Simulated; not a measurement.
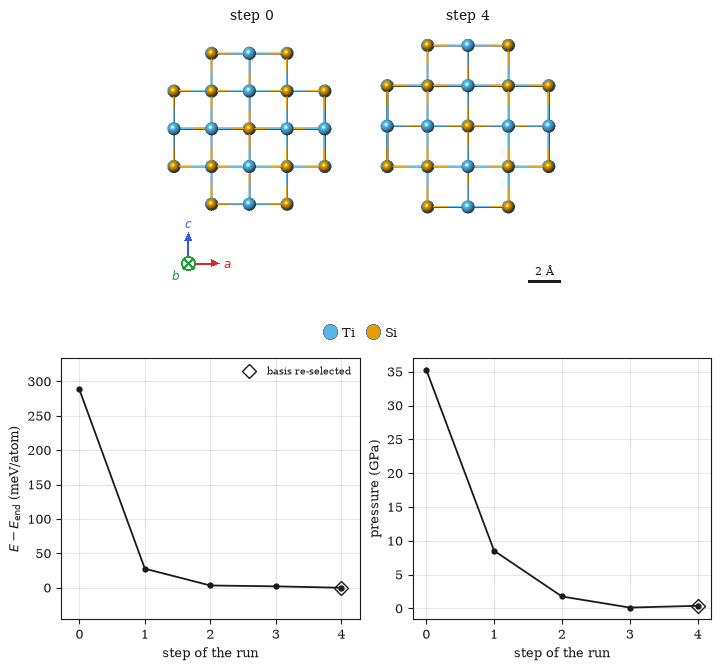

First and last geometry of a relaxation of solid TiSi (a generated structure, set up in Fm-3m) (coarse preliminary run), with the history of the run. A ball-and-stick model of the conventional cell (4 times the calculation's cell), seen along the b axis. Lengths and directions refer to the drawn axes.

Case: C → Si on all its sites, cell and atoms relaxed.

Computed with an electronic-structure code, DFT PBE, scalar-relativistic, plane waves, PAW.

Input file:
```yaml
crystal:
  lattice:
    - [0.0, 2.3760076186, 2.3760076186]
    - [2.3760076186, 0.0, 2.3760076186]
    - [2.3760076186, 2.3760076186, 0.0]
  atoms:
    - { symbol: Ti, position: [0.0, 0.0, 0.0] }
    - { symbol: Si, position: [0.5, 0.5, 0.5] }
basis:
  ecutwfc: 420
kpoints:
  mp_grid: { grid: [8, 8, 8] }
hamiltonian:
  xc: pbe
scf:
  occupations: { method: gaussian, width: 0.1 }
output:
  forces: true
  stress: true
  eigenvalues: true
relax:
  adjacent_minimum: "off"
  f_tol: 0.05
  max_steps: 60
  cell: { stress_tol: 0.5 }
```

Launched with:
```bash
dft run input.yaml --threads 1 --pin off --max-ram 2560MiB --backend cpu --events-out ev --progress --plain --runs-dir out
```

Did the run converge, and what did it change?

Answer. It converged. The atoms keep their places relative to the cell (all moves are under 0.005 Å). The volume changes by +22.6 %, with a = b = c 4.752 → 5.086 Å (+7.0 %). Among the contacts that change: Ti1–Si2 2.376 → 2.543 Å. The space group stays Fm-3m (No. 225). After 3 accepted moves (4 points after the start) the energy has fallen by 288 meV per atom. All forces vanish by symmetry, so only the cell relaxes. Pressure: 35.30 GPa at the start and 0.40 GPa at the end. The SCF was repeated once at an unchanged geometry on a basis and grid sized afresh for the cell, which shifted the energy by 2.0 meV per atom at most. The run took 3.4 s on 1 thread of Arm Neoverse V2, with other jobs on the host, peak memory 0.29 GiB.
